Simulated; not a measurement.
System: SrLi₂GeS₄, space group I-42m (No. 121).

Input of the run:
```
crystal:
  lattice:
    - [-3.2802760515, 3.2802760515, 3.9124625287]
    - [3.2802760515, -3.2802760515, 3.9124625287]
    - [3.2802760515, 3.2802760515, -3.9124625287]
  atoms:
    - { symbol: Li, position: [0.75, 0.25, 0.5] }
    - { symbol: Li, position: [0.25, 0.75, 0.5] }
    - { symbol: Sr, position: [0.0, 0.0, 0.0] }
    - { symbol: Ge, position: [0.5, 0.5, 0.0] }
    - { symbol: S, position: [0.1420662163, 0.5336628577, 0.0] }
    - { symbol: S, position: [0.4663371423, 0.4663371423, 0.6084033586] }
    - { symbol: S, position: [0.5336628577, 0.1420662163, 0.0] }
    - { symbol: S, position: [0.8579337837, 0.8579337837, 0.3915966414] }
kpoints:
  mp_grid: { grid: [4, 4, 4] }
hamiltonian:
  xc: r2scan
scf:
  occupations: { method: fixed }
dielectric: {}
```

Computed with an electronic-structure code: Born effective charges by linear response at the zone centre, in units of the proton charge, Cartesian axes of the given cell; DFT, r2SCAN, plane waves, PAW. Level: r2SCAN, no spin polarisation.

```
            setting   value
periodic directions       3
         potentials     PAW
        wave cutoff  500 eV
             k mesh   4×4×4
```

Describe the result: the mean Born effective charge of each atom. The cases: Li 1; Li 2; Sr; Ge; S 1; S 2; S 3; S 4.

The largest in size is that of Ge, 2.82 e, and the charges add up to 0.00 e. Li 1 and Li 2 are equally anisotropic; for Li 1: its diagonal components run from 0.75 to 1.22 e.

| atom | mean Born effective charge (e) | Born charge xx (e) | Born charge zz (e) |
| --- | --- | --- | --- |
| Li 1 | 1.06 | 1.218 | 0.747 |
| Li 2 | 1.06 | 1.218 | 0.747 |
| Sr | 2.55 | 2.430 | 2.778 |
| Ge | 2.82 | 2.729 | 2.991 |
| S 1 | −1.87 | −1.899 | −1.816 |
| S 2 | −1.87 | −1.899 | −1.816 |
| S 3 | −1.87 | −1.899 | −1.816 |
| S 4 | −1.87 | −1.899 | −1.816 |

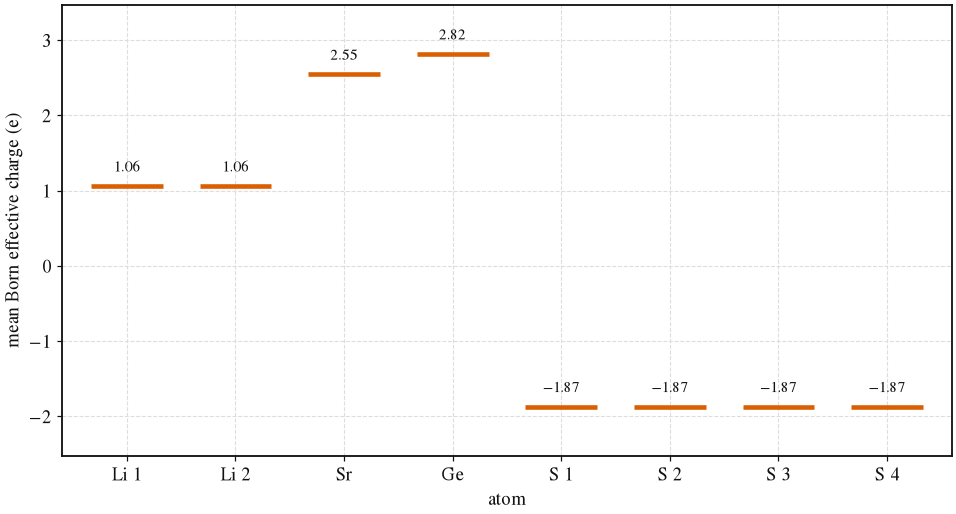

Keep in mind: empty bands loosely converged; reference bands not vouched for.
